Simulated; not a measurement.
System: Si$_{4}$O (slab).

Input

```
crystal:
  lattice:
    - [3.8333442603, 0.0, 0.0]
    - [0.0, 3.8333442603, 0.0]
    - [0.0, 0.0, 21.1034818054]
  atoms:
    - { symbol: Si, position: [0.0, 0.5, 0.1895421825] }
    - { symbol: Si, position: [0.0, 0.0, 0.2537634268] }
    - { symbol: Si, position: [0.5, 0.0, 0.3207061911] }
    - { symbol: Si, position: [0.5, 0.5, 0.3839879068] }
    - { symbol: O, position: [1.0, 1.0, 0.4882361072], spin: 2.0 }
basis:
  ecutwfc: 420
kpoints:
  mp_grid: { grid: [7, 7, 1] }
hamiltonian:
  xc: pbe
  pseudopotentials: { kind: paw, paw: { folder: soft_1 } }
  dispersion: d3bj
scf:
  occupations: { method: gaussian, width: 0.05 }
output:
  forces: true
  eigenvalues: true
  populations: true
  write_density: true
  write_potential: true
  elf: true
  volumetric_format: npy
magnetization:
  spin_polarized: true
efield:
  axis: 3
  dipole_correction: true
  ramp_width: 0.04
```

Run with:

```sh
dft run input.yaml --threads 1 --pin off --max-ram 3072MiB --backend cpu --events-out ev --progress --plain --runs-dir out
```

A point of a scan over the structure, not its minimum; not relaxed (largest force 0.6 eV/Å); PAW files of the earlier set (soft_1); spin-polarised.

Level of theory: DFT PBE+D3(BJ), scalar-relativistic, plane waves, PAW.

Q: What will maps of the valence pseudo-density, electron localisation function and spin density show?

A: Si–Si (2.38 Å): ρ at the midpoint is about 0.51 e/Å³; the ELF peaks at about 0.95 between the atoms.
The largest spin moments sit on O: +1.7 μB in one cell of 5 atoms, with smaller moments on Si (up to +0.06 μB): a single local moment. The cell of the calculation (5 atoms) carries 2.0 μB of net spin moment.

Q: Metal or insulator at this level of theory?

A: It is metallic or semimetallic at this level of theory: no gap opens.

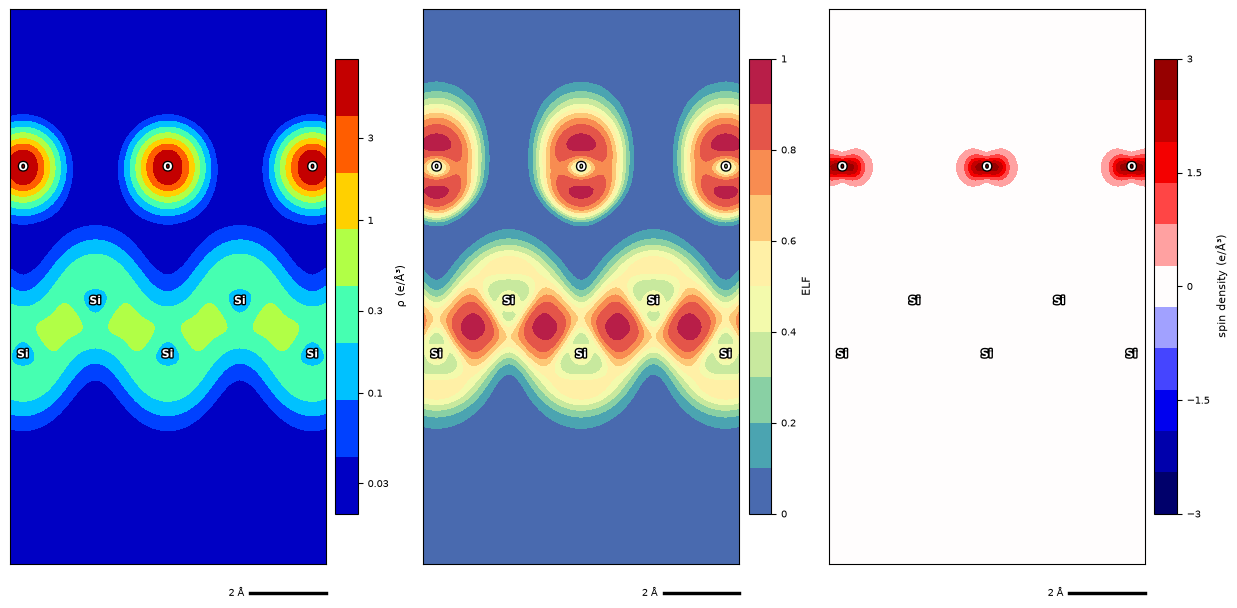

Computed valence pseudo-density, electron localisation function and spin density on the (010) plane of the calculation cell, a cut from vacuum to vacuum, in this order. 

Core electrons are frozen (PAW), and the valence fields are smoothed inside the atomic spheres.

The PBE+D3(BJ) single point behind this (5 atoms in its input) needed 2 min of wall time on one thread of Arm Neoverse N1, with a peak memory of 0.48 GiB. The host was shared with other jobs. The program was a development build.
